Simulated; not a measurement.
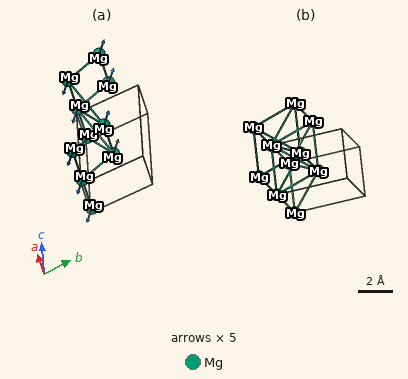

The structure of crystalline Mg (set up in P-1) before (left) and after (right) a relaxation, at one scale. The blue arrows give the displacements (the part carried along by the change of the cell is left out), magnified 5 times.

Style: ball-and-stick. Shown: the cell of the calculation, repeated 2 × 1 × 2 with one cell outlined, from a free direction.

Case: a zone-boundary wave of random shape, sigma 0.15 Å; relaxed back.

All numbers below come from DFT PBEsol, scalar-relativistic, plane waves, PAW. Set-up: plane-wave cutoff 420 eV; k-point mesh 12 × 12 × 12; occupations gaussian; smearing width 0.15 eV; no spin polarisation; cell and atoms relaxed; force threshold 0.01 eV/Å; at most 80 steps.

Summarise the run.

Answer. The largest moves relative to the cell, 0.19 Å, are those of Mg atoms. The volume changes by −9.2 %, with a 3.082 → 3.190 Å (+3.5 %), b 4.326 → 4.451 Å (+2.9 %), c 4.326 → 3.194 Å (−26.2 %), α 76.2° → 90.0°, β 69.1° → 90.1°, γ 69.1° → 89.9°. Some distances before and after: Mg–Mg 4.837 → 3.171 Å, Mg–Mg 4.326 → 3.194 Å, Mg–Mg 3.822 → 3.171 Å, Mg–Mg 2.632 → 3.169 Å. The space group (tolerance 0.01 Å) goes from P-1 (No. 2) to I4/mmm (No. 139). After 12 accepted moves (14 points after the start) the energy has fallen by 359 meV per atom. Largest force component: 1.1 eV/Å at the start, 0.00031 eV/Å at the end. Pressure: 1.80 GPa at the start and 0.01 GPa at the end. At 2 points the geometry stayed and the basis and grid were re-selected for the new cell (energy shift of 8.8 meV per atom at most each time).

The PBEsol cell relaxation behind this (2 atoms in its input) took 7.3 min of wall time on one thread of Arm Neoverse V1, with a peak memory of 0.77 GiB. Launch command: `dft run input.yaml --threads 1 --pin off --max-ram 2560MiB --backend cpu --events-out ev --progress --plain --runs-dir out`. The host was shared with other jobs. The program was a development build.
